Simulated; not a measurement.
Run report: NbN, single-point calculation

The run: single-point calculation of NbN (2 atoms in the cell). Method and program: DFT PBE+D3(BJ), scalar-relativistic, plane waves, PAW, spin-polarised.

The structure derives from an entry of the Crystallography Open Database. Figures and captions count atoms from 1; the log counts them from 0 in places.

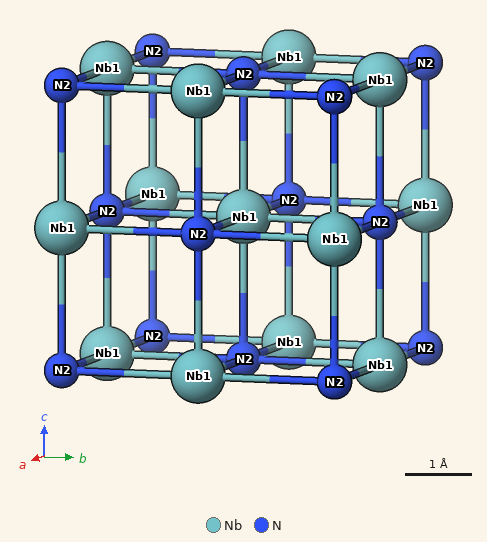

Fig. 1: The structure (ball-and-stick view of the cell 4 times as large as that of the calculation, set on its symmetry axes, seen slightly off an axis; atoms are numbered from 1 in the order of the input). An atom can appear more than once, as a periodic image.

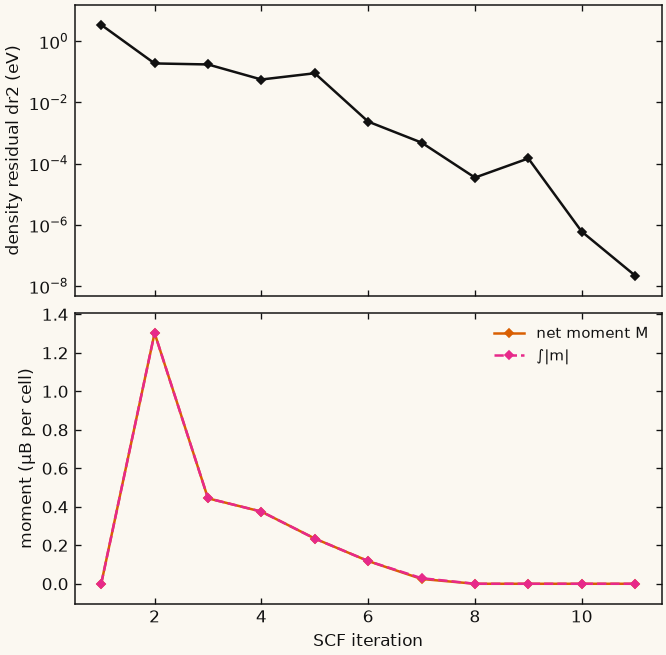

Fig. 2: Convergence of the self-consistent field: density residual dr2 and magnetic moment against the SCF iteration. The residual comes down, with one marked jump up, by a factor of about 4, at step 9. The net moment starts and ends at 0.0 μB per cell, with excursions between 0.0 and 1.3 on the way, and ∫|m| falls to zero.

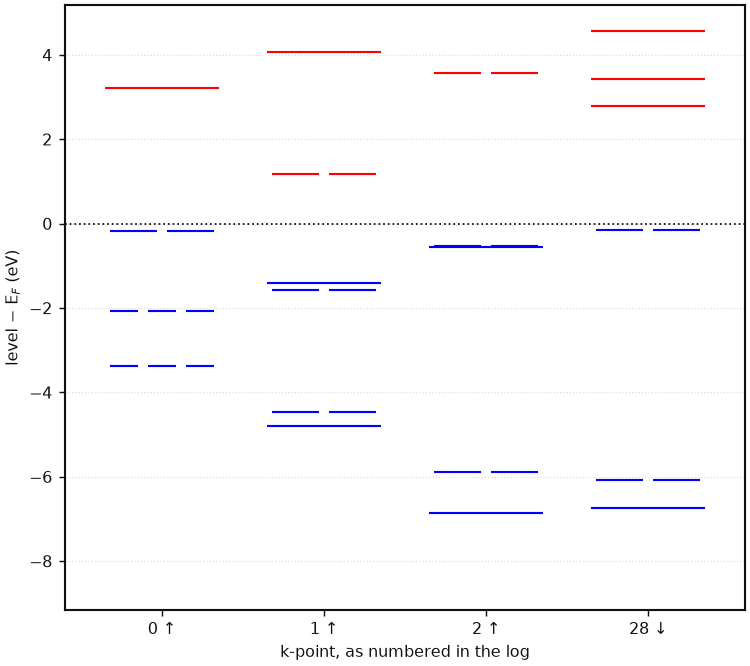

Fig. 3: Kohn–Sham levels near the Fermi level (dotted) at the few k-points that the log prints; levels within 0.02 eV of each other stand side by side. The system is metallic on the full mesh.

The input and output of the run follow.

### Input file
```yaml
crystal:
  lattice:
    - [0.0, 2.1945, 2.1945]
    - [2.1945, 0.0, 2.1945]
    - [2.1945, 2.1945, 0.0]
  atoms:
    - { symbol: Nb, position: [0.5, 0.5, 0.5] }
    - { symbol: "N", position: [0.0, 0.0, 0.0] }
basis:
  ecutwfc: 420
kpoints:
  mp_grid: { grid: [8, 8, 8] }
hamiltonian:
  xc: pbe
  dispersion: d3bj
scf:
  occupations: { method: gaussian, width: 0.1 }
  lower_state_search: "off"
output:
  forces: true
  stress: true
  eigenvalues: true
  populations: true
magnetization:
  spin_polarized: true
```

Launched with:
```bash
dft run input.yaml --threads 4 --pin off --max-ram 10240MiB --backend cpu --events-out ev --progress --plain --runs-dir out
```

### The program's output
```
band count auto-derived: 15 (N_el = 18.0; filled up to band 9; 13 by the electrons, moments and atoms)
Engine: dft, x86_64-unknown-linux-gnu
Pseudopotentials: kind: paw
Pseudopotential: Nb, paw, valence charge 13, recommended cutoff 420 eV (normal), Nb.paw
Pseudopotential: N, paw, valence charge 5, recommended cutoff 420 eV (normal), N.paw
Functional definition: PBE
  parameter kappa = 0.804
  parameter beta = 0.06672455060314922
  exchange = pbe_x(kappa = kappa, mu = beta*pi^2/3)
  correlation = pbe_c(beta = beta)
Crystal: 2 atoms, lattice volume = 21.137 Å³
Basis set: ecut = 420 eV, 411 PW (Γ), exchange–correlation on 48×48×48 points (8 copies of the dense FFT grid, shifted against one another)
Bands: 15, of which v1, the nominal top of the filled ones, is band 9 counted from 1 (8 counted from 0)
Symmetry: 48 space group operations
Space group: Fm-3m (ITA 225), of the structure as read, at distance tolerance 2.8e-5 Å
k-points: 29 of 512
Non-local potential: Nb, projectors of the file, l = 0: 3, l = 1: 2, l = 2: 2, l = 3: 1
Non-local potential: N, projectors of the file, l = 0: 2, l = 1: 2, l = 2: 1
PAW form: soft (Blöchl's): semilocal exchange-correlation on the pseudo side does not see the compensation charge
PAW one-centre angular grid: Nb, 590 points (default); XC on 64 Gauss nodes
PAW one-centre angular grid: N, 110 points (default); XC on 64 Gauss nodes
Initial density: superposition of atomic densities (chi_scale 0.1, normalization cell, long waves kept (reshape's long-wave potential 0.00 eV rms))
Initial wavefunctions: pseudopotential atomic-orbital guess
Functional: x = pbe(κ = 0.804, μ = 0.2195149727645171), c = pbe(β = 0.06672455060314922)
SCF iter   1: F=—  HF=-4940.066895 eV  |F-HF|=—  |Δ(HF+E_count)|=         —  Δρ=5.51e-2 (↑5.51e-2 ↓5.51e-2)  dr2=3.43e0  dr2_m=0.00e0  M=0.000 μB ∫|m|=0.000 μB  β_m=0.30  ethr=3.10e-3  ⟨swp⟩=5.0  Hψ=2098  notcnv=0
preconditioner: auto → none  [insulator: Δε(μ)=0.213 eV  Ē_g=22.191 eV  σ=0.100 eV  W_gap=0.61  n_scr=8 (ndim 8)  ℏωp=32.3 eV  f_vac=0.000  D(μ)=0.66/eV (n_scr^D=0)  ε∞_Penn≈3.1]
SCF iter   2: F=—  HF=-4938.295882 eV  |F-HF|=—  |Δ(HF+E_count)|=    1.77e0  Δρ=4.94e-2 (↑4.33e-2 ↓4.94e-2)  dr2=1.88e-1  dr2_m=3.17e-1  M=1.303 μB ∫|m|=1.303 μB  ethr=3.10e-3  ⟨swp⟩=2.6  Hψ=976  notcnv=0  defer=32
Mixer restart at iter 2: flushing history
SCF iter   3: F=—  HF=-4939.080202 eV  |F-HF|=—  |Δ(HF+E_count)|=         —  Δρ=3.87e-2 (↑3.87e-2 ↓3.05e-2)  dr2=1.74e-1  dr2_m=1.36e-1  M=0.444 μB ∫|m|=0.444 μB  β_m=0.30  ethr=1.04e-3  ⟨swp⟩=3.6  Hψ=2353  notcnv=0  defer=34
SCF iter   4: F=—  HF=-4939.113384 eV  |F-HF|=—  |Δ(HF+E_count)|=   3.32e-2  Δρ=2.67e-2 (↑2.67e-2 ↓2.20e-2)  dr2=5.61e-2  dr2_m=8.29e-2  M=0.375 μB ∫|m|=0.375 μB  β_m=0.55  ethr=9.65e-4  ⟨swp⟩=2.0  Hψ=1323  notcnv=0  defer=56
SCF iter   5: F=—  HF=-4939.202796 eV  |F-HF|=—  |Δ(HF+E_count)|=   8.94e-2  Δρ=1.30e-2 (↑1.30e-2 ↓1.30e-2)  dr2=8.98e-2  dr2_m=1.15e-2  M=0.235 μB ∫|m|=0.235 μB  β_m=0.47  ethr=3.11e-4  ⟨swp⟩=2.6  Hψ=1543  notcnv=0  defer=58
SCF iter   6: F=—  HF=-4939.198333 eV  |F-HF|=—  |Δ(HF+E_count)|=   4.46e-3  Δρ=4.95e-3 (↑4.81e-3 ↓4.95e-3)  dr2=2.36e-3  dr2_m=3.80e-3  M=0.118 μB ∫|m|=0.118 μB  β_m=0.71  ethr=3.11e-4  ⟨swp⟩=2.1  Hψ=1494  notcnv=0  defer=62
SCF iter   7: F=—  HF=-4939.204317 eV  |F-HF|=—  |Δ(HF+E_count)|=   5.98e-3  Δρ=1.58e-3 (↑7.19e-4 ↓1.58e-3)  dr2=4.87e-4  dr2_m=2.03e-4  M=0.025 μB ∫|m|=0.029 μB  β_m=0.79  ethr=1.31e-5  ⟨swp⟩=2.1  Hψ=1481  notcnv=0  defer=63
Mixer restart at iter 7: flushing history
SCF iter   8: F=—  HF=-4939.204609 eV  |F-HF|=—  |Δ(HF+E_count)|=         —  Δρ=1.74e-4 (↑1.74e-4 ↓1.74e-4)  dr2=3.50e-5  dr2_m=0.00e0  M=0.000 μB ∫|m|=0.000 μB  β_m=0.79  ethr=2.71e-6  ⟨swp⟩=5.1  Hψ=1667  notcnv=0  defer=9
SCF iter   9: F=—  HF=-4939.204627 eV  |F-HF|=—  |Δ(HF+E_count)|=   1.77e-5  Δρ=3.96e-4 (↑3.96e-4 ↓3.96e-4)  dr2=1.48e-4  dr2_m=0.00e0  M=0.000 μB ∫|m|=0.000 μB  β_m=0.79  ethr=1.95e-7  ⟨swp⟩=2.2  Hψ=848  notcnv=0  defer=9
SCF iter  10: F=—  HF=-4939.204593 eV  |F-HF|=—  |Δ(HF+E_count)|=   3.39e-5  Δρ=2.68e-5 (↑2.68e-5 ↓2.68e-5)  dr2=6.02e-7  dr2_m=0.00e0  M=0.000 μB ∫|m|=0.000 μB  β_m=0.84  ethr=1.95e-7  ⟨swp⟩=2.0  Hψ=556  notcnv=0  defer=9
SCF iter  11: F=-4939.204593 eV  HF=-4939.204593 eV  |F-HF|=1.55e-8  |Δ(HF+E_count)|=   9.90e-8  Δρ=6.06e-6 (↑6.06e-6 ↓6.06e-6)  dr2=2.20e-8  dr2_m=0.00e0  M=0.000 μB ∫|m|=0.000 μB  ethr=5.56e-10  ⟨swp⟩=4.8  Hψ=2025  notcnv=0
SCF 1 converged in 11 iterations: F = -4939.204593 eV  dr2 = 2.20e-8
  greatest PAW one-centre occupation: 0.998 electrons in one spin orbital (limit 2), on the Nb atom at site 0 (counted from 0), in its partial waves of l = 0
SCF converged after 11 iterations
Magnetization: 0.0000 μB (9.0000 up, 9.0000 down)
Absolute magnetization: 0.0000 μB (∫|ρ↑−ρ↓|)
Spin contamination: 0.0000 ħ² per cell (⟨S²⟩ above its minimum at these occupations)
Per-site moments (μB) at R_I (Å): [(0.0, 0.90523125), (0.0, 0.90523125)]
Free energy (F): -4939.204593 eV
Harris-Foulkes:  -4939.204593 eV  (|F-HF|=1.55e-8)
Internal energy: -4939.197674 eV  (E = F + TS)
E sigma→0 (E₀):  -4939.201133 eV
Entropy (-TS):   -0.006918 eV (-3.459 meV/atom)
Fermi energy:    20.713353 eV
--- Per-component energies (eV) ---
  E_band       = -8.687488
  E_kinetic    = 529.372061
  E_local      = -720.408762  (includes V_loc(G=0)·N_el)
  E_nonlocal   = 163.827967
  E_hartree    = 218.144743
  E_xc         = -237.483093
  E_vxc        = -291.953393  (∫ρ·V_xc dr)
  E_paw        = -3200.140473  (= ΣΔE_a)
  E_vpaw       = -125.811471  (= ΣTr[D̂ρ^β])
  E_aug_tail   = 0.000100  (compensation charges beyond the density's cutoff)
  E_ewald      = -1691.488391
  E_disp       = -1.021827  (pairwise vdW)
  E_smearing   = -0.006918  (= −TS)
  E_closure    = 0.000000  (closes the sum)
  Σ components = -4939.204593   (vs F -4939.204593, Δ=0.00e0)
--- Forces (eV/Å), atoms counted from 1 ---
  atom   1  Nb     0.00000000     0.00000000     0.00000000
  atom   2  N     -0.00000000     0.00000000     0.00000000
  max |Σ_I F_I| component: 2.07e-29 eV/Å
--- Stress (GPa, compression-positive) ---
       -0.742568      -0.000000       0.000000
       -0.000000      -0.742568      -0.000000
        0.000000      -0.000000      -0.742568
  P = ⅓ Tr σ = -0.7426 GPa (-7.426 kbar)
--- Band table (eV; the first three rows and the last of 58) ---
  k-point 0 ↑: bands = ["-35.7076", "-11.3702", "-11.3702", "-11.3702", "3.0414", "17.3305", "17.3305", "17.3305", "18.6546", "18.6546", "18.6546", "20.5353", "20.5353", "23.9262", "30.0368"]
  k-point 1 ↑: bands = ["-35.6875", "-11.5392", "-11.3839", "-11.3839", "3.3757", "15.9128", "16.2398", "16.2398", "19.1344", "19.1344", "19.3100", "21.8951", "21.8951", "24.7767", "31.0062"]
  k-point 2 ↑: bands = ["-35.6388", "-11.9282", "-11.4168", "-11.4168", "4.2145", "13.8515", "14.8327", "14.8327", "20.1674", "20.1889", "20.1889", "24.2870", "24.2870", "26.2596", "32.6990"]
  k-point 28 ↓: bands = ["-35.5238", "-11.9879", "-11.9879", "-11.7556", "4.3830", "13.9712", "14.6452", "14.6452", "20.5669", "20.5669", "23.4942", "24.1480", "25.2759", "32.4865", "32.5521"]
--- Löwdin populations: 2 sites ---
  site symbol       q [e]    m [muB]
     0     Nb     12.3062     0.0000
     1      N      5.6280     0.0000
  spilling = 0.003658 (of n_electrons = 18.000000)
```

### File populations.tsv
```
# site	symbol	l	j	q_up	q_dn
# orbitals = lowdin
# n_electrons = 18.000000
# spilling = 0.003658
0	Nb	0_4S	-	0.952624	0.952624
0	Nb	0_5S	-	0.223258	0.223258
0	Nb	1_4P	-	2.990718	2.990718
0	Nb	2_4D	-	1.986482	1.986482
1	N	0_2S	-	0.729509	0.729509
1	N	1_2P	-	2.084487	2.084487
```

### Key numbers

| quantity | value |
| --- | --- |
| outcome | converged |
| space group (tolerance 0.01 Å) | Fm-3m (225) |
| electrons treated | 18 |
| free energy | −4939.2046 eV |
| Fermi energy | 20.713 eV |
| gap on the k-point mesh | none (metallic) |
| net moment of the cell | 0.00 μB |
| integrated absolute moment | 0.00 μB |
| pressure | −0.74 GPa |
| largest force (length of the vector) | under 0.001 eV/Å |
| hardware | 4 threads of Intel Xeon @ 2.50GHz (Skylake/Cascade Lake), 189 GiB of memory available, shared host |
| wall time | 1.3 s (CPU time 3.3 s) |
| peak memory | 0.31 GiB |

### Remarks

Warnings of the run: spin is on but no starting moments are given; no lower state was ruled out.
